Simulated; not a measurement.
Take the following structure.

```xyz
9
Lattice="4.2648 0.0000 0.0000 -2.1324 3.6935 0.0000 0.0000 0.0000 17.9991" Properties=species:S:1:pos:R:3 pbc="T T T"
Ge    0.0000    0.0000    5.9802
Ge    0.0000    0.0000   12.0189
Sb    0.0000    2.4623    2.0277
Sb    2.1324    1.2312   15.9714
Te    0.0000    0.0000    0.0000
Te    0.0000    2.4623   14.2212
Te    2.1324    1.2312    3.7779
Te    0.0000    2.4623    7.3984
Te    2.1324    1.2312   10.6007
```

**What would you see if this were drawn?**

Its composition is Ge2Sb2Te5. The structure has P-3m1 (No. 164) symmetry and a primitive hexagonal lattice. With Z = 1, the cell contains 2 Ge, 2 Sb, 5 Te.

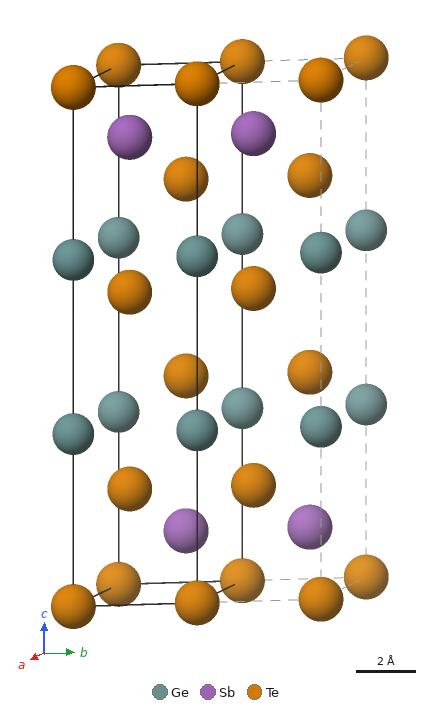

The crystal in a spheres-only representation, seen slightly off an axis. Solid lines give the conventional unit cell, repeated here 1×2×1 times. Colours: germanium teal, antimony purple, tellurium orange.

The cell started as a structure listed in the Materials Project. Earlier steps of the study may have refined or changed the cell and positions. A calculation with the program used it as input.

A run of the PBE single point behind this (9 atoms in its input) took 3.5 s of wall time on 4 threads of AMD EPYC 7R43 (Zen 3), with a peak memory of 0.95 GiB. Command: `dft run input.yaml --threads 4 --pin off --max-ram 9216MiB --backend cpu --events-out ev --progress --plain --runs-dir out`. The host was shared with other jobs. The program was a development build.
